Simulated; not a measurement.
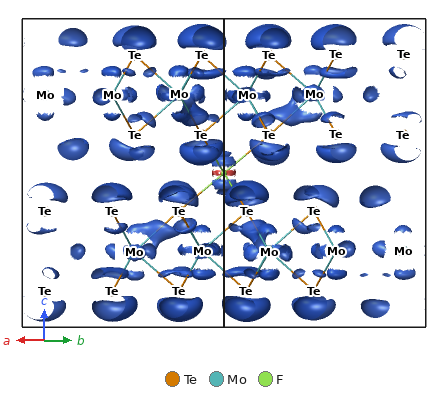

The picture shows: Interstitial F in Te2Mo (54-site supercell, charge −1 at the neutral defect's positions). Change of density from the neutral defect, for each electron added, positive where density is gained: blue surfaces at +0.0015 and red ones at −0.0015 1/Å³, in the supercell (defect at the centre) seen along [110] (the regions close to the nuclei are left out). Cores are masked to 0.9 Å (Te), 1.0 Å (Mo) and 0.6 Å (F).

Host space group P6_3/mmc; k mesh 3×3×1, Gaussian smearing of 0.05 eV; spin-polarised; the charge is compensated by a uniform background, with no correction for the cell's size. The F atom has relaxed 1.5 Å away from where it was put; distances are from its end position. The defect started at one place with small seeded moments; other sites and spin states weren't tried.

Theory: DFT PBE, scalar-relativistic, plane waves, PAW.

In a PAW calculation such maps are meaningful between the atoms, not at the nuclei.

Where does the charge come from or go?

Answer. The map is the change of the whole density, so it holds the host's screening as well as the carrier: under 10 % of it stands above the even share that like atoms far from the site hold, and about 15 % lies on the seven atoms within 2.8 Å of the site, out of 55.
- Shares are sums over atomic cells sized by the Bader volumes.
- Neither charge state keeps a moment in this calculation; in the one with an odd electron count both spins share partly filled bands, which isn't shown to be the ground state.
- The neutral cell has no gap at its Fermi level: its highest electrons sit in a partly filled band, so moments needn't be whole; PBE's narrow gaps, its spreading of carriers and the small cell can add to this.

Timing: 4 timed runs behind this (inputs of 54 to 55 atoms) took 12 s to 20 min of wall time each, on 8 threads of Intel Xeon 6975P-C (Granite Rapids). Launch command: `dft run input.yaml --threads 8 --pin off --max-ram 16384MiB --backend cpu --events-out ev --progress --plain --runs-dir out`. The machines were shared, so the times are rough. The program was a development build.
